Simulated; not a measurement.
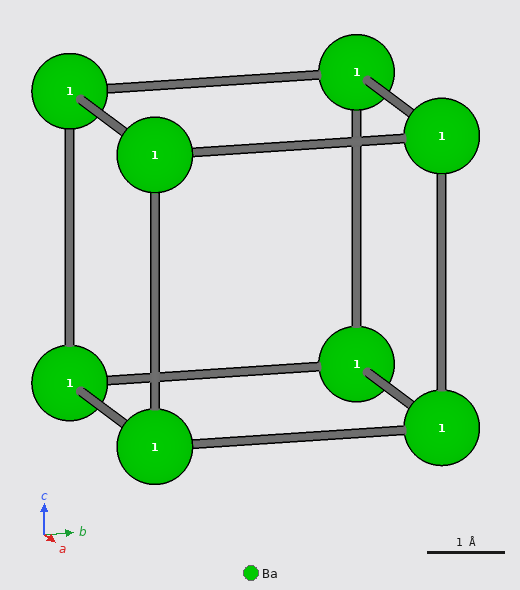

The starting point is a symmetric starting cell of Ba. The picture is a ball-and-stick view of the cell of the calculation, seen slightly off an axis.

Computed with DFT PBEsol, scalar-relativistic, plane waves, PAW. Settings: plane-wave cutoff 420 eV; k-point mesh 10 × 10 × 10; occupations gaussian; smearing width 0.1 eV; no spin polarisation.

Change: The cell is strained by +2.7 % along b and +1.2 % across it (volume +5.0 %), the atoms keeping their fractional coordinates. No relaxation follows. The starting cell wasn't computed here and needn't be at equilibrium, so the pressure needn't be due to the change alone.

> What does the calculation give for the changed structure?

The pressure is −0.8 GPa (not all of it need come from the change, since the unchanged cell can be under pressure at this level too). The principal stresses (compression positive) are −1.1 GPa along b and −0.7 GPa across it. All forces vanish by symmetry. Some distances before and after: Ba–Ba 3.918 → 3.963 to 4.022 Å. The space group (tolerance 0.01 Å) goes from Pm-3m (No. 221) to P4/mmm (No. 123).

The changed structure in the same view:

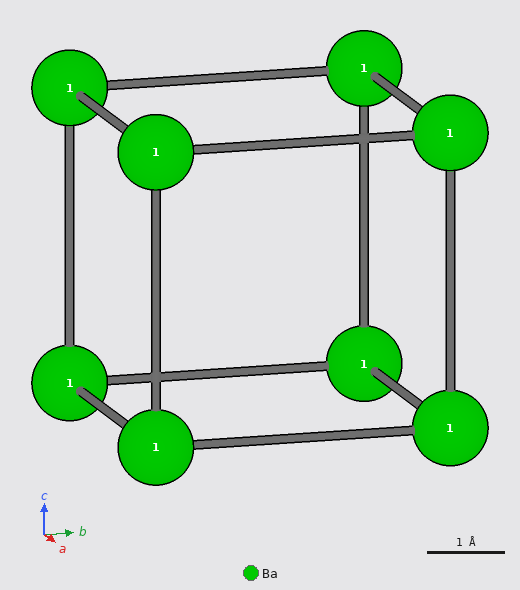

The PBEsol single point behind this needed 18 s on one thread (processor not recorded). Launch command: `dft run input.yaml --threads 1 --pin off --max-ram 1331MiB --backend cpu --events-out ev --progress --plain --runs-dir out`. The program was a development build.
